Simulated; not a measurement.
## Cu12Cl: geometry relaxation (part 3 of 3)

Continued. System: Cu12Cl (slab, 13 atoms in the cell). Method: DFT PBE, scalar-relativistic, plane waves, PAW, PAW set soft_1, no spin polarisation; cutoff 420 eV, 5×5×1 k-mesh, Gaussian smearing of 0.1 eV. The structure derives from an entry of the Crystallography Open Database. The input holds or restrains some coordinates.

Geometry of the input (Å; fractional positions):
```
5.1320  0.0000  0.0000
0.0000  5.1320  0.0000
0.0000  0.0000  19.0279
Cu 0.2500  0.2500  0.2102
Cu 0.2500  0.7500  0.2102
Cu 0.7500  0.2500  0.2102
Cu 0.7500  0.7500  0.2102
Cu 0.0000  0.0000  0.3029
Cu 0.0000  0.5000  0.3029
Cu 0.5000  0.0000  0.3029
Cu 0.5000  0.5000  0.3029
Cu 0.2500  0.2500  0.3956
Cu 0.2500  0.7500  0.3956
Cu 0.7500  0.2500  0.3956
Cu 0.7500  0.7500  0.3956
Cl 0.2500  0.3333  0.5083
```

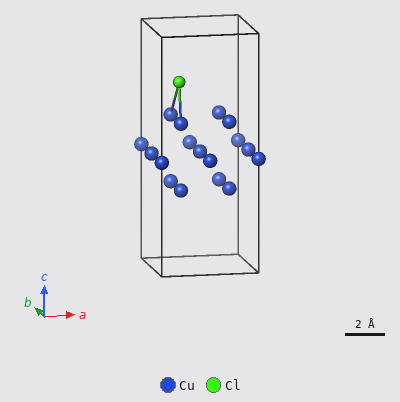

Fig. 1: The geometry at step 3 of the log (ball-and-stick view of the cell of the calculation, with the vacuum cut short, seen slightly off an axis).

## Summary

| quantity | value |
| --- | --- |
| outcome | converged under the restraints of the input |
| electrons treated | 235 |
| free energy | −80578.2805 eV |
| work function, top face | 6.10 eV |
| work function, bottom face | 4.55 eV |
| Fermi energy | 1.226 eV |
| gap on the k-point mesh | none (metallic) |
| final volume | 501.14 Å³ |
| work function (upper face) | 6.10 eV |
| largest force (length of the vector) at the end, held atoms and coordinates included | 0.271 eV/Å |
| hardware | 8 threads of Arm Neoverse N1, 98 GiB of memory available, shared host |
| wall time | 62 s (CPU time 7.7 min) |
| peak memory | 2.7 GiB |

The program warns: the density in the vacuum is higher than it should be, so vacuum levels may be off. The run has no spin polarisation, so a magnetic state may lie lower.
